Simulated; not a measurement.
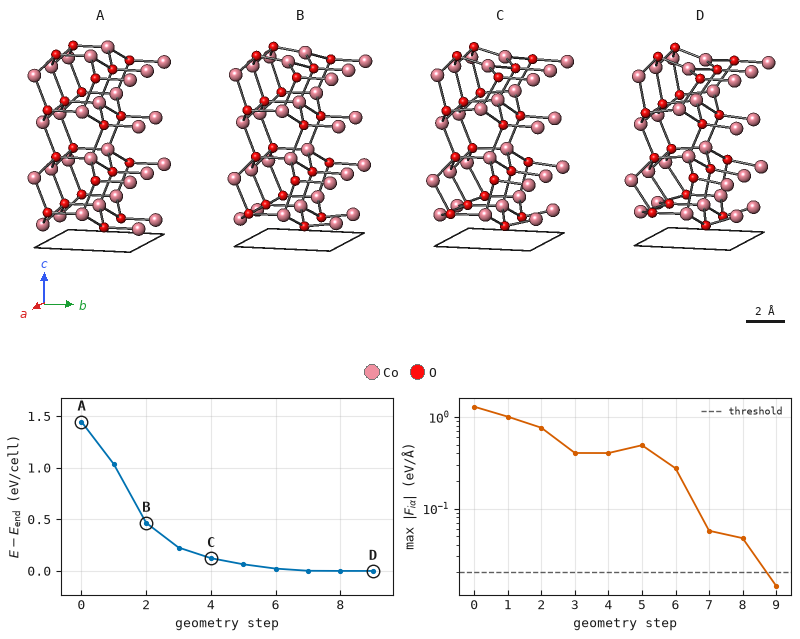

Frames of a relaxation of a slab of composition CoO (cut from the P6_3mc phase), marked on the history of the run. A ball-and-stick model of the 2 × 1 repeat of the cell, outlined in the plane, without the vacuum (origin shifted), seen slightly off an axis.

Case: (1 0 0) slab, atoms relaxed. The slab is the (1 0 0) face of CoO.

Method: DFT PBE, scalar-relativistic, plane waves, PAW.

The input:
```yaml
crystal:
  lattice:
    - [3.1673863794, 0.0, 0.0]
    - [0.0, 5.2885020426, 0.0]
    - [0.0, 0.0, 24.1434568938]
  atoms:
    - { symbol: Co, position: [0.5, 0.9928639217, 0.3106431707], spin: -2.32 }
    - { symbol: O, position: [0.5, 0.6321357001, 0.3106431707], spin: 0.17 }
    - { symbol: Co, position: [0.0, 0.4928638993, 0.3485145365], spin: 2.32 }
    - { symbol: O, position: [0.0, 0.1321354789, 0.3485145365], spin: -0.17 }
    - { symbol: Co, position: [0.0, 0.9928639217, 0.4242572683], spin: -2.32 }
    - { symbol: O, position: [0.0, 0.6321357001, 0.4242572683], spin: 0.17 }
    - { symbol: Co, position: [0.5, 0.4928638993, 0.4621286341], spin: 2.32 }
    - { symbol: O, position: [0.5, 0.1321354789, 0.4621286341], spin: -0.17 }
    - { symbol: Co, position: [0.5, 0.9928639217, 0.5378713659], spin: -2.32 }
    - { symbol: O, position: [0.5, 0.6321357001, 0.5378713659], spin: 0.17 }
    - { symbol: Co, position: [0.0, 0.4928638993, 0.5757427317], spin: 2.32 }
    - { symbol: O, position: [0.0, 0.1321354789, 0.5757427317], spin: -0.17 }
    - { symbol: Co, position: [0.0, 0.9928639217, 0.6514854635], spin: -2.32 }
    - { symbol: O, position: [0.0, 0.6321357001, 0.6514854635], spin: 0.17 }
    - { symbol: Co, position: [0.5, 0.4928638993, 0.6893568293], spin: 2.32 }
    - { symbol: O, position: [0.5, 0.1321354789, 0.6893568293], spin: -0.17 }
basis:
  ecutwfc: 420
kpoints:
  mp_grid: { grid: [11, 7, 1] }
hamiltonian:
  xc: pbe
scf:
  occupations: { method: gaussian, width: 0.05 }
output:
  forces: true
  eigenvalues: true
  populations: true
  write_density: true
  write_potential: true
  elf: true
  volumetric_format: npy
magnetization:
  spin_polarized: true
relax:
  adjacent_minimum: "off"
  f_tol: 0.02
  max_steps: 60
efield:
  axis: 3
  dipole_correction: true
  ramp_width: 0.04
checkpoint:
  read: start.run
  write: ck
  compress: false
  write_wavefunctions: false
  write_every: 100000
```

Run as
```bash
dft run input.yaml --threads 2 --pin off --max-ram 5120MiB --backend cpu --events-out ev --progress --plain --runs-dir out
```

Question: Describe the path.

Answer: The largest moves relative to the structure's centre, 0.69 Å, are those of Co1 and Co15. Co15 goes at 10° to the normal (−c side). By element the largest moves are Co 0.69 Å, O 0.26 Å. The cell stays as it was. Some distances before and after: Co11–Co15 3.167 → 2.489 Å, Co15–O16 1.908 → 1.784 Å, Co13–O16 1.971 → 1.887 Å, Co11–O14 1.971 → 2.044 Å. Bond angles that change, for instance: Co1–O4–Co5 106.9° → 77.1°, O4–Co5–O6 111.9° → 133.5°, Co11–O12–Co13 111.9° → 92.1°. The energy falls by 1.447 eV per cell of the calculation in 9 geometry steps. Largest force component: 1.3 eV/Å at the start, 0.014 eV/Å at the end. Cost: 35 min on 2 threads of Intel(R) Xeon(R) Processor @ 2.70GHz (shared host), peak memory 2 GiB. From step 0 to 2: Co atoms move most (0.33 Å), energy −0.981 eV per cell of the calculation. From step 2 to 4: Co atoms move most (0.23 Å), energy −0.342 eV per cell of the calculation. From step 4 to 9: Co atoms move most (0.17 Å), energy −0.124 eV per cell of the calculation.

```tsv
step	E − E(0), meV/atom	largest force component, eV/Å
0	0.00	1.2951
1	-25.73	1.0080
2	-61.31	0.7630
3	-76.27	0.4043
4	-82.71	0.4037
5	-86.42	0.4915
6	-89.03	0.2751
7	-90.35	0.0572
8	-90.44	0.0475
9	-90.46	0.0143
```
